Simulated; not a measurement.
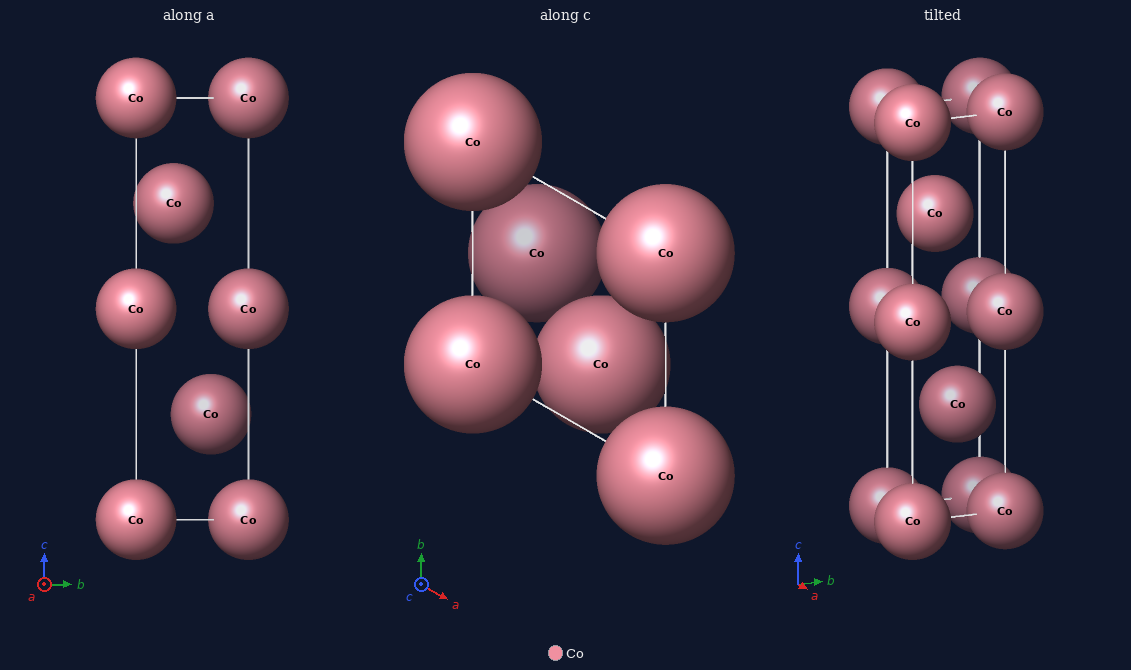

Shown here is a spheres-only view of the crystal, taken along the a axis, along the c axis and slightly off an axis. The frame is the conventional unit cell; atoms at its boundary are shown with their periodic copies.

Size of the cell: a = 2.342 Å, b = 2.342 Å, c = 7.608 Å, α = 90.00°, β = 90.00°, γ = 120.00°.

> How many atoms make up the cell?

4 (cobalt), counting shared atoms by their share.

> Give the space group.

P6_3/mmc (No. 194), with Co on 2a and Co on 2c.

> Identify the structure type.

Double hexagonal close-packed (α-La type).

The model was built from a structure listed in the Materials Project. Later steps of the study changed the cell or its atoms. It went into a calculation with the program.

At this level of theory the run's own cell isn't at rest (compressed, at 62 GPa), so its distances can differ from those at equilibrium, the more so the softer the solid.

Timing: the PBE single point behind this (4 atoms in its input) took 53 s on one thread of Intel Xeon 6975P-C (Granite Rapids), with a peak memory of 1 GiB. The host was shared, and the program was a development build.
